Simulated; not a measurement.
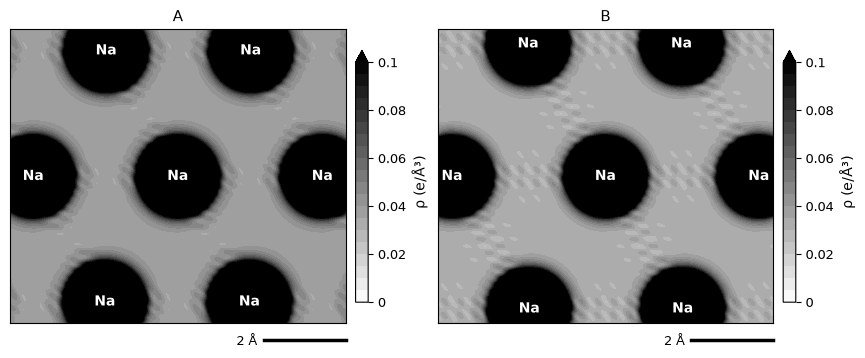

Na. The valence pseudo-density of two cells that differ in size and shape, on the (100) plane of each (indices in the axes of the calculation cell), at one length scale and on one colour scale; one has 31.1 and the other 36.9 Å³ an atom.

Theory: DFT PBEsol, scalar-relativistic, plane waves, PAW.

The density is the valence pseudo-density of a PAW calculation; it isn't the true density close to the nuclei.

The larger cell:

```yaml
crystal:
  lattice:
    - [-1.86357, 1.86357, 2.65565]
    - [1.86357, -1.86357, 2.65565]
    - [1.86357, 1.86357, -2.65565]
  atoms:
    - { symbol: Na, position: [0.00000, 0.00000, 0.00000] }
```

The smaller cell: a = 3.525 Å, b = 3.525 Å, c = 3.525 Å, α = 119.71°, β = 119.71°, γ = 90.51°.

Which panel shows the smaller cell, and what does the compression change?

Panel A is the smaller cell, by 16 % in volume. From the larger cell to the smaller, one Na–Na contact goes from 3.74 to 3.53 Å, and the density at its midpoint from 0.03 to 0.04 e/Å³; the pressure goes from −0.1 to 1.6 GPa.

Of two timed runs behind this (PBEsol single point), the shorter took 8.2 s of wall time and the longer 9.3 s, on one thread of Arm Neoverse V1. Launch command: `dft run input.yaml --threads 1 --pin off --max-ram 2048MiB --backend cpu --events-out ev --progress --plain --runs-dir out`. The hosts were shared with other jobs. The program was a development build.
